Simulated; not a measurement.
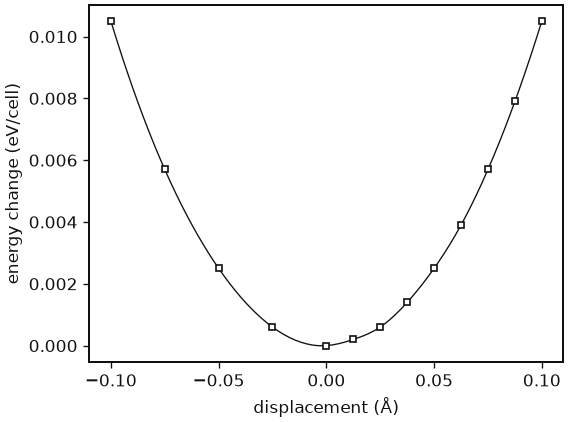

The picture above shows the energy change against displacement for NbRu, space group Pm-3m (No. 221).

Starting cell:
```xyz
2
Lattice="3.1840 0.0000 0.0000 0.0000 3.1840 0.0000 0.0000 0.0000 3.1840" Properties=species:S:1:pos:R:3 pbc="T T T"
Nb    0.0000    0.0000    0.0000
Ru    1.5920    1.5920    1.5920
```

Method: all atoms of one element of a crystal moved along a line, all else fixed, by plane-wave density functional theory with PAW datasets, free energies less that of the undisturbed cell, pressure positive in compression; scalar-relativistic. Level: PBEsol, no spin polarisation.

wave cutoff 420 eV; k mesh 16×16×16; occupations Gaussian; smearing width 0.15 eV; k shift (0, 0, 0) (mesh steps); start as given; moved element Ru; direction (0.5774, 0.5774, 0.5774) (Cartesian unit vector).

The points at displacement −0.075, −0.025, 0.05 and 0.1 follow from computed ones by symmetry.

From this curve and the settings, what does the calculation give for the force along the direction (sum over moved atoms) and pressure at the same points?

The force along the direction (sum over moved atoms) falls from 0.2267 eV/Å at displacement −0.1000 Å to −0.2267 eV/Å at 0.1000 Å, and changes sign near 0.000 Å. The pressure goes from −9.145 GPa at displacement −0.1000 Å to −9.145 GPa at 0.1000 Å, not monotonically, with a low of −9.730 GPa at 0.0000 Å.

```tsv
displacement (Å)	force along the direction (sum over moved atoms) (eV/Å)	pressure (GPa)
-0.1000	0.2267	-9.145
-0.0750	0.1597	-9.403
-0.0500	0.1015	-9.585
-0.0250	0.0492	-9.694
0.0000	0.0000	-9.730
0.0125	-0.0244	-9.721
0.0250	-0.0492	-9.694
0.0375	-0.0747	-9.648
0.0500	-0.1015	-9.585
0.0625	-0.1297	-9.503
0.0750	-0.1597	-9.403
0.0875	-0.1919	-9.284
0.1000	-0.2267	-9.145
```

Caveats: reference crystal is not relaxed.

Time and hardware: 9 of the runs behind this (PBEsol single point; inputs of 2 atoms) needed 5.4 to 30 s of wall time each (median 21 s), on one thread of Arm Neoverse V1. Launch command: `dft run input.yaml --threads 1 --pin off --max-ram 2560MiB --backend cpu --events-out ev --progress --plain --runs-dir out`. The hosts were shared with other jobs. The program was a development build.
